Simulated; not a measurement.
A structure file:

```
Ta N
1.0
     3.00050    0.00000    0.00000
    -1.50025    2.59851    0.00000
     0.00000    0.00000    7.44993
Ta N
3 1
Cartesian
  0.0000 0.0000 3.7250
  0.0000 1.7323 0.8358
  1.5003 0.8662 6.1642
  0.0000 0.0000 0.0000
```

Describe what this structure looks like.

Answer. The structure is one of Ta3N. The structure has P3m1 (No. 156) symmetry and a primitive hexagonal lattice. Counting shared atoms by their share gives 3 Ta, 1 N, or 4 atoms. Counting atoms within bonding range gives coordination numbers of Ta 9 to 15 (mean 12.0) and N 6. Some metal-metal contacts may not be counted.

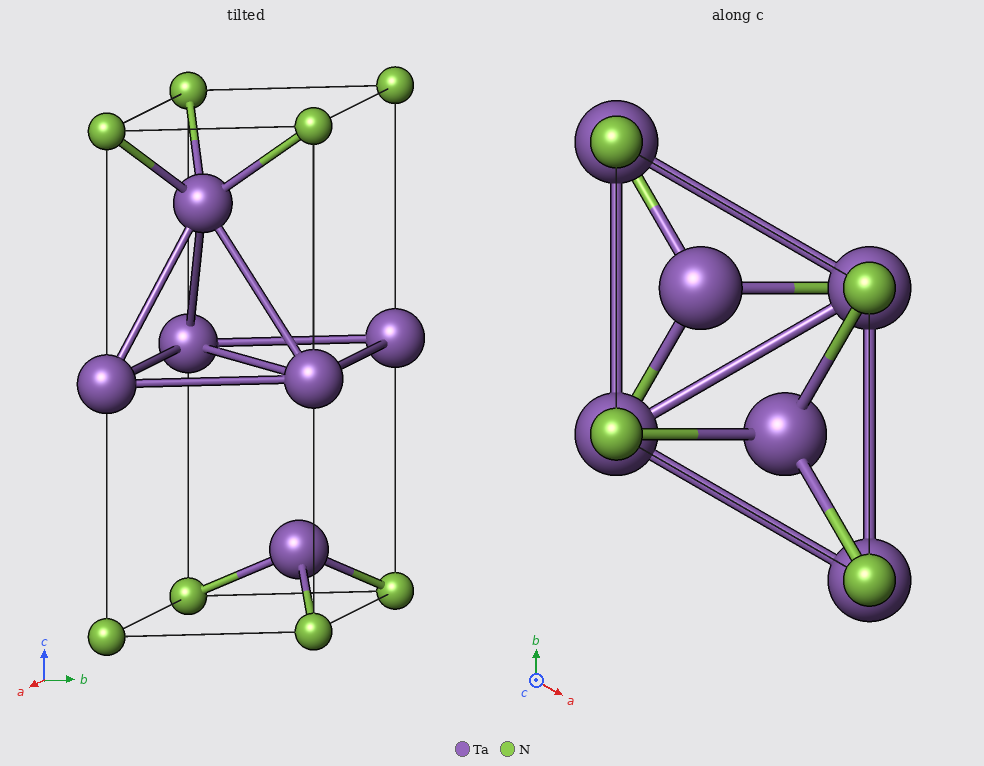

The image is a ball-and-stick drawing of a crystal, viewed slightly off an axis and along the c axis. The conventional unit cell is outlined; an atom on or near a face, edge or corner is repeated at each equivalent position. Colours: tantalum purple, nitrogen green.

The structure comes from a structure listed in the Materials Project. The cell was then strained or its atoms displaced on purpose. It went into a calculation with the program.

At this level of theory the cell isn't at rest (compressed, at 25 GPa and forces up to 8.8 eV/Å), so its distances can differ from those at equilibrium, the more so the softer the solid.

The PBEsol single point behind this (4 atoms in its input) took 27 s of wall time on one thread of Arm Neoverse V2, with a peak memory of 0.55 GiB. Launch command: `dft run input.yaml --threads 1 --pin off --max-ram 2560MiB --backend cpu --events-out ev --progress --plain --runs-dir out`. The host was shared, and the program was a development build.
